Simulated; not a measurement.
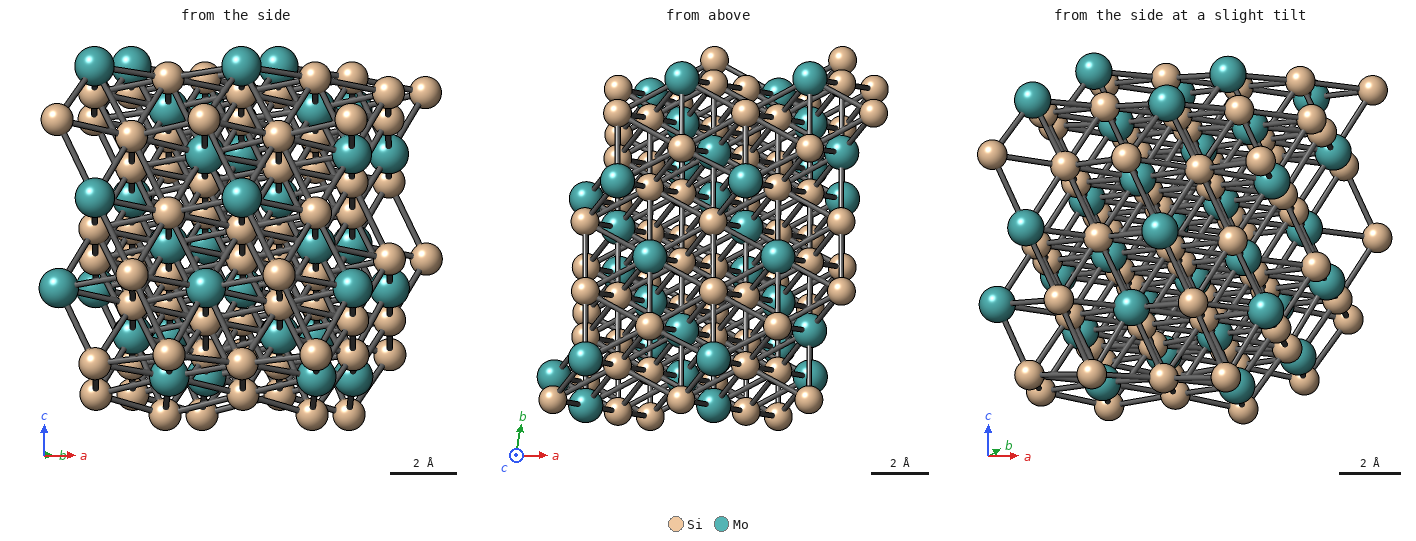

A ball-and-stick picture of a periodic slab, seen from the side, from above and from the side at a slight tilt. The surface normal points up in side views; the vacuum is left out. 2×2 cells are drawn in the plane, with atoms at the edges repeated.

The cell holds 16 Si, 8 Mo. The slab was cut from bulk Si2Mo (I4/mmm).

Q: How far does the slab extend along the normal?

A: About 11 Å from the lowest to the highest atom.

Q: Along which plane was the crystal cut?

A: (2 1 1).

The numbers come from DFT PBEsol, scalar-relativistic, plane waves, PAW, using an energy cutoff of 420 eV, an 8×6×1 k-point grid, Gaussian smearing of 0.1 eV, no spin polarisation.

Q: Predict the work functions of both surfaces.

A: 3.78 eV at the top and 5.03 eV at the bottom.

Provenance: a structure based on an entry of the Crystallography Open Database, from which, or from its relaxed cell, a slab was cut. The atoms were relaxed in a fixed cell with the program, DFT PBEsol, scalar-relativistic, plane waves, PAW.

Cost: the PBEsol relaxation behind this (24 atoms in its input) took 17 min on 2 threads of AMD EPYC 7R43 (Zen 3), with a peak memory of 2.3 GiB. Command: `dft run input.yaml --threads 2 --pin off --max-ram 5120MiB --backend cpu --events-out ev --progress --plain --runs-dir out`. The host was shared, so the time is rough. The program was a development build.
